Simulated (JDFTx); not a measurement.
**Energy of TiB2 along an even scaling of the cell**

System: TiB2 (P6/mmm, 3 atoms in the cell).
Method: Kohn-Sham DFT of a periodic cell, PBE, PseudoDojo-SR-PBE-0.5-standard, no spin polarisation (JDFTx 1.7.0 (patched build)).

The 7 runs differ only in the geometry, by an even scaling of the cell at fixed fractional positions. The structure derives from an entry of the Crystallography Open Database.

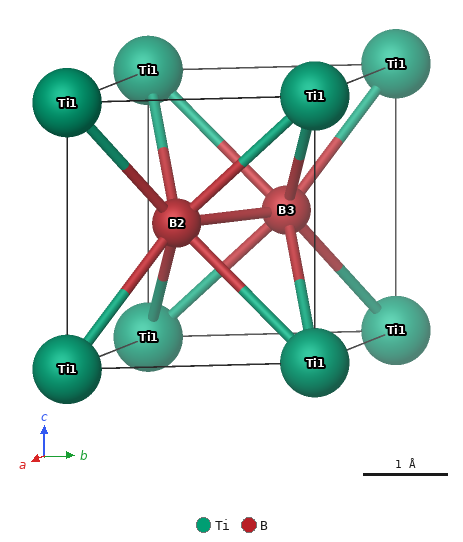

Figure 1. The structure of run 4 (ball-and-stick view of the cell of the calculation, seen slightly off an axis; atoms are numbered from 1 in the order of the input).

### Input of run 4
```
lattice \
    5.7243583767    -2.8621791884     0.0000000000 \
    0.0000000000     4.9574397745     0.0000000000 \
    0.0000000000     0.0000000000     6.1007918207
coords-type Lattice
ion Ti     0.0000000000     0.0000000000     0.0000000000 1
ion B      0.6666666667     0.3333333333     0.5000000000 1
ion B      0.3333333333     0.6666666667     0.5000000000 1

ion-species pseudo/Ti.upf
ion-species pseudo/B.upf
elec-cutoff 42 336
elec-ex-corr gga-PBE
kpoint-folding 10 10 8
elec-smearing Fermi 0.0018374661
elec-n-bands 15
electronic-SCF nIterations 100 energyDiffThreshold 1e-09
electronic-minimize nIterations 30 energyDiffThreshold 1e-7
forces-output-coords Cartesian

dump-name run.$VAR
dump End Ecomponents EigStats BandEigs Kpoints Forces Stress ElecDensity Dtot KEdensity
```

Command:
```bash
jdftx -c 1 -i TiB2.in -o TiB2.out
```

Lattice vectors (Å) and fractional positions of run 4:
```
   3.029200    0.000000    0.000000
  -1.514600    2.623364    0.000000
   0.000000    0.000000    3.228400
Ti  0.000000  0.000000  0.000000
B   0.666667  0.333333  0.500000
B   0.333333  0.666667  0.500000
```

Run 6 differs from it as follows:
```diff
-    5.7243583767    -2.8621791884     0.0000000000 \
-    0.0000000000     4.9574397745     0.0000000000 \
-    0.0000000000     0.0000000000     6.1007918207
+    5.7996875203    -2.8998437601     0.0000000000 \
+    0.0000000000     5.0226767265     0.0000000000 \
+    0.0000000000     0.0000000000     6.1810746039
```

### Results, with one run withheld

```csv
run,volume per atom (Å³),"free energy per atom, from the lowest run given (meV)",pressure (GPa)
1,8.039,27.87,18.03
2,8.210,12.15,11.50
3,8.381,3.07,5.59
4,8.552,0.00,0.22
5,8.723,2.40,−4.65
6,8.894,?,?
7,9.065,21.61,−13.09
```

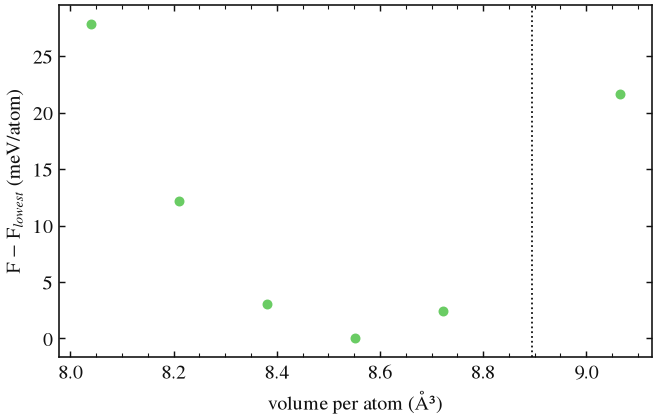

Figure 2. Free energy per atom of the runs given; the dotted line marks run 6.

Fit the runs given and predict run 6.

A cubic polynomial in V^(−2/3) (the Birch–Murnaghan form), fitted to the 6 runs given, misses them by under 0.01 meV per atom. With x = V^(−2/3) − 0.24040 Å⁻², it reads F = 0.53824 + 761.58 x + 2.678e+05 x² − 85609 x³ (meV per atom). At run 6 it gives 9.75 meV per atom, and the run itself gives 9.75. The slope of the fit gives a pressure −dF/dV of −9.07 GPa there, and the run prints −9.08 GPa. The fit has its minimum at 8.560 Å³ per atom, where V d²F/dV² gives 255 GPa. Cell shape and fractional positions are held, so this is the stiffness under even scaling; the relaxed bulk modulus wasn't computed.

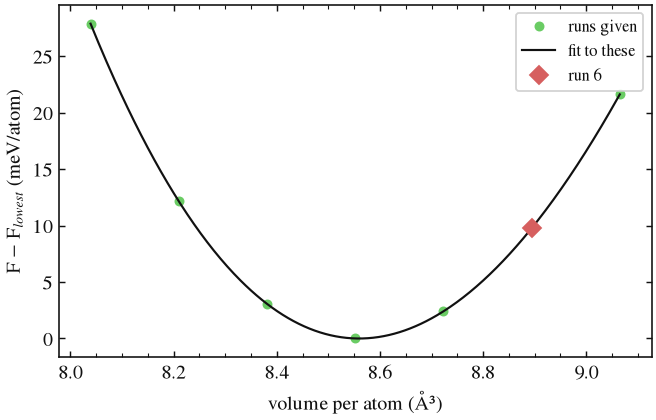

Figure 3. The fit and the withheld run.

### Some lines of the output (run 6)
```
[...]
unit cell volume = 180.054
     Etot =      -64.1213310118439352
        F =      -64.1215683378635788
	HOMO-LUMO gap: +0.000926
	Optical gap  : +0.004628 at state 32 ( [ +0.100000 +0.100000 +0.250000 ] spin 0 )
```

Cost: 7 timed runs behind this (PBE equation of state; inputs of 3 atoms) took 1.8 to 2.2 min of wall time each (median 2 min), on one thread of Arm Neoverse V1. The hosts were shared with other jobs, which can slow a run.
